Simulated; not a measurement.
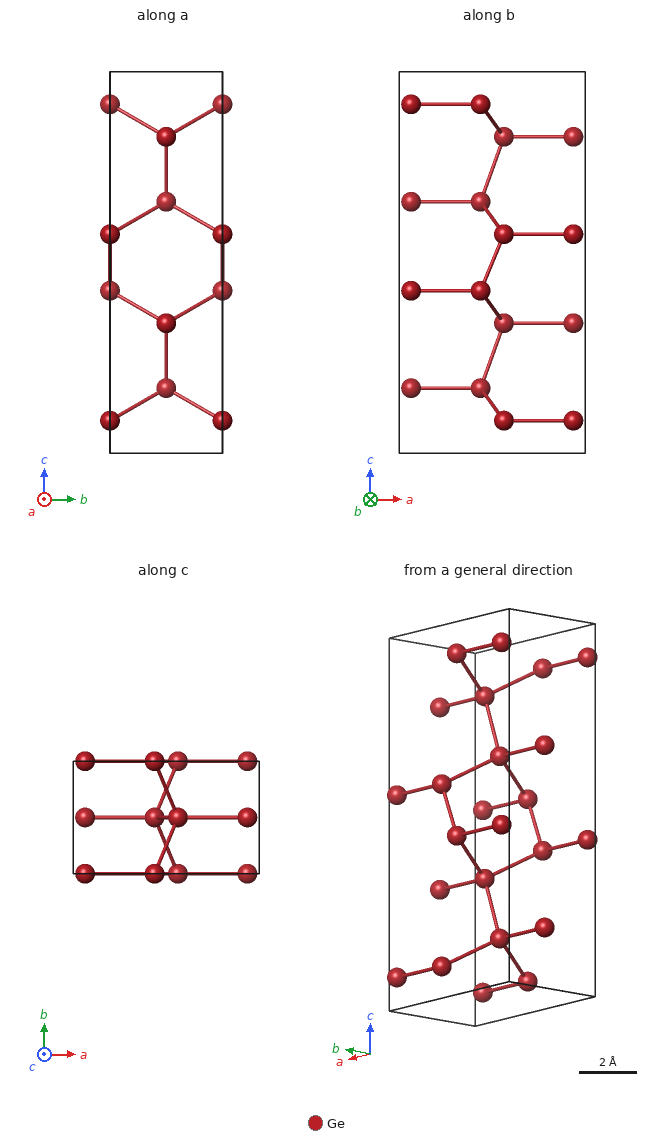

The image is a ball-and-stick drawing of a crystal, viewed along the a axis, along the b axis, along the c axis and from a general direction. One conventional unit cell is framed, with atoms on its boundary repeated.

Edges and angles: a = 6.60 Å, b = 4.00 Å, c = 13.55 Å, α = 90.00°, β = 90.00°, γ = 90.00°.

Q: Count the atoms in the cell.

A: 16 (germanium), counting shared atoms by their share.

Q: Describe the environment of the Ge atoms.

A: Four Ge in a distorted tetrahedral arrangement at about 2.2 to 2.5 Å.

Q: Describe the bonded network.

A: The bonds build a three-dimensional framework.

The structure was taken from a structure listed in the Materials Project. The crystal was then opened or pressed together across a cut. It was run through an electronic-structure code as a DFT input.

At this level of theory the run's own cell isn't at rest (forces up to 3.4 eV/Å), so its distances can differ from those at equilibrium, the more so the softer the solid.

The PBEsol single point behind this (16 atoms in its input) took 99 s of wall time on 2 threads of virtual AMD Turin (Zen 5), with a peak memory of 2.7 GiB. The host was shared, and the program was a development build.
